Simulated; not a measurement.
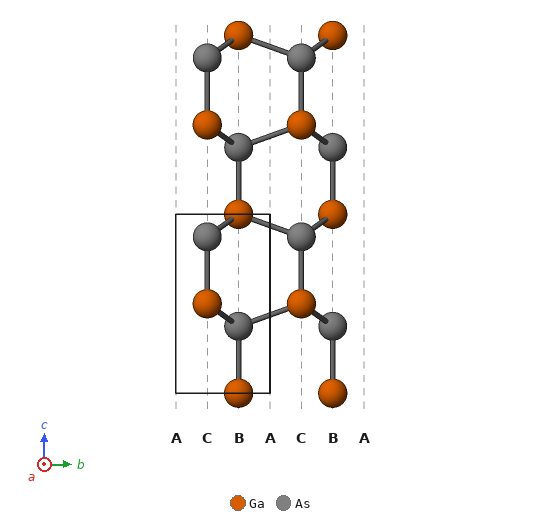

Projection along an edge of the hexagonal mesh, stacking direction c upwards. The dashed lines mark the three columns A (0, 0), B (1/3, 2/3) and C (2/3, 1/3). The sequence starts with the first layer at or above the cell's origin.

GaAs (space group P6_3mc, No. 186). Coordinates: the end point of a relaxation with DFT, PBEsol, plane waves, PAW.

Q: Give the sequence of layers in one repeat, with element and column.

A: Ga(B) – As(B) – Ga(C) – As(C) (four layers in 6.57 Å).

Q: How are the As layers alone stacked?

A: As layers alone: BC, the hexagonal close-packed type.

Q: Which positions between or in the As layers do the other atoms fill?

A: Ga: two tetrahedral sites, counted in one hexagonal cell.

Q: What short polytype symbol fits?

A: Polytype symbol 2H, the symbol of a tetrahedral polytype (number of double layers in the repeat and lattice).

Heights of the layers:

```tsv
layer	atoms (column)	height (Å)	to next (Å)
1	Ga(B)	0.00	2.46
2	As(B)	2.46	0.83
3	Ga(C)	3.28	2.46
4	As(C)	5.74	0.83
```

Time and hardware: a run of the PBEsol relaxation behind this (4 atoms in its input) took 5.9 s (wall time) on 2 threads of Intel Xeon 6975P-C (Granite Rapids), with a peak memory of 0.41 GiB. The host was shared, so the time is rough. The program was a development build.
